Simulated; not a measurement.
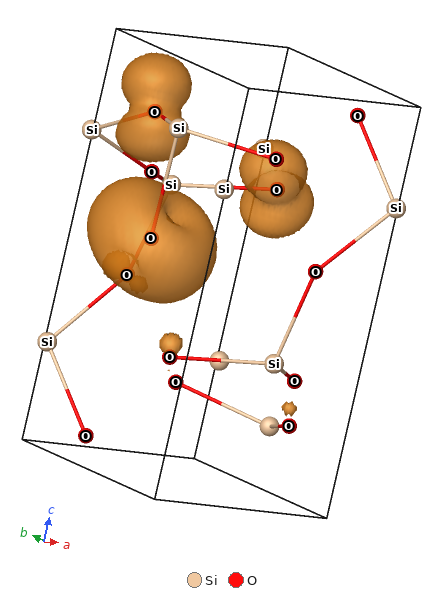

The picture shows: Si6O13 (cell with a defect). Isosurfaces of the spin density at +0.05 (orange) and −0.05 e/Å³ (purple), seen slightly off an axis. Sticks mark near contacts.

PAW files of the earlier set (soft_1); spin-polarised.

Computed with DFT PBE, scalar-relativistic, plane waves, PAW.

Core electrons are frozen (PAW), and the valence fields are smoothed inside the atomic spheres.

```yaml
crystal:
  lattice:
    - [6.89298, -2.42119, 0.00000]
    - [6.89298, 2.42119, 0.00000]
    - [-5.50069, 0.00000, 6.79667]
  atoms:
    - { symbol: Si, position: [0.42731, 0.89484, 0.65534] }
    - { symbol: Si, position: [0.10665, 0.54553, 0.82827] }
    - { symbol: Si, position: [0.57580, 0.09038, 0.34334] }
    - { symbol: Si, position: [0.90895, 0.42541, 0.15778] }
    - { symbol: Si, position: [0.00355, 0.98578, 0.24025] }
    - { symbol: Si, position: [0.99702, 0.00665, 0.75309] }
    - { symbol: O, position: [0.74008, 0.12115, 0.30404] }
    - { symbol: O, position: [0.87519, 0.25063, 0.18249] }
    - { symbol: O, position: [0.26519, 0.85248, 0.68536] }
    - { symbol: O, position: [0.13045, 0.76264, 0.83844] }
    - { symbol: O, position: [0.30114, 0.90146, 0.42962] }
    - { symbol: O, position: [0.09556, 0.68551, 0.05962] }
    - { symbol: O, position: [0.21423, 0.37812, 0.30103] }
    - { symbol: O, position: [0.62028, 0.78704, 0.19922] }
    - { symbol: O, position: [0.78913, 0.59872, 0.70318] }
    - { symbol: O, position: [0.40110, 0.18389, 0.81919] }
    - { symbol: O, position: [0.90865, 0.30870, 0.93123] }
    - { symbol: O, position: [0.69651, 0.09677, 0.57230] }
    - { symbol: O, position: [0.04591, 0.48800, 0.56634] }
```

Which atoms carry the moments, and with what signs?

The largest spin moments sit on O: +1.2 μB in one cell of 19 atoms, with smaller moments on other sites: O (up to +0.21 μB): a single local moment. The cell of the calculation (19 atoms) carries 2.0 μB of net spin moment. Only one sign reaches the isovalue.

Cost: the PBE relaxation behind this (19 atoms in its input) took 88 s (wall time) on 2 threads of Arm Neoverse V1, with a peak memory of 0.68 GiB. Launch command: `dft run input.yaml --threads 2 --pin off --max-ram 5120MiB --backend cpu --events-out ev --progress --plain --runs-dir out`. The host was shared, so the time is rough. The program was a development build.
